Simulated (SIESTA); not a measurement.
System: TiTe₂, space group P-3m1 (No. 164).

The given structure:
```
Te Ti
1.0
     3.77700    0.00000    0.00000
    -1.88850    3.27098    0.00000
     0.00000    0.00000    6.49800
Te Ti
2 1
Direct
  0.33333 0.66667 0.73720
  0.66667 0.33333 0.26280
  0.00000 0.00000 0.00000
```

Calculation (SIESTA 5.4.2): DFT in numerical atomic orbitals with pseudopotentials, no spin polarisation; energies at scaled volumes of the given cell, shape and fractions fixed, counted from the fit's minimum, third-order Birch-Murnaghan fit. Level: PBEsol.

```
         setting                                                                     value
          k mesh                                                                     8×8×4
     occupations                                                               Fermi–Dirac
  smearing width                                                                   0.05 eV
      potentials  PseudoDojo 0.4 standard, converted to PSML, two zetas on semicore shells
program settings                                             basis DZP, mesh cutoff 800 Ry
```

Predict the energy and pressure against volume. The volume takes the values 25.15, 25.69, 26.22, 26.76, 27.30, 27.83, 28.37 Å³/atom.

A third-order Birch–Murnaghan fit gives V0 = 26.27 Å³/atom, B0 = 71.8 GPa and B′ = 4.8. The energy is 11.49 meV/atom at volume 25.15 Å³/atom and 32.42 meV/atom at 28.37 Å³/atom; the lowest computed point is at volume 26.22 Å³/atom (−0.03 meV/atom). The pressure falls from 3.36 GPa at volume 25.15 Å³/atom to −4.60 GPa at 28.37 Å³/atom, and changes sign near 26.24 Å³/atom.

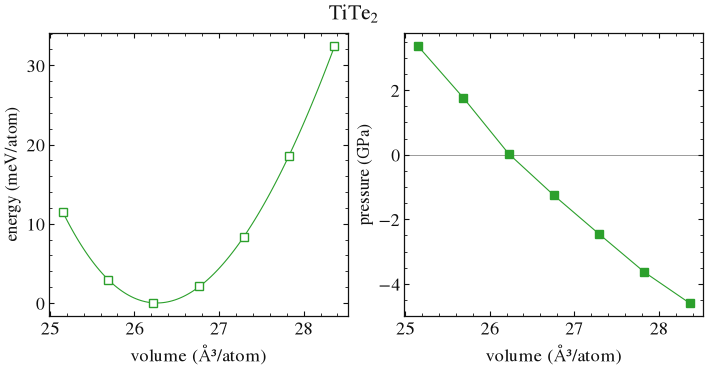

Limits of the calculation: mulliken charges mean little with such far-reaching orbitals; the atomic fractions, and in a volume scan the shape, are frozen while scaling, which makes layered, chain and framework solids too stiff.

Time and hardware: the PBEsol equation of state behind this (3 atoms in its input) took 7.4 min of wall time on one thread of Intel Xeon 6975P-C (Granite Rapids). The host was shared with other jobs, which can slow a run.
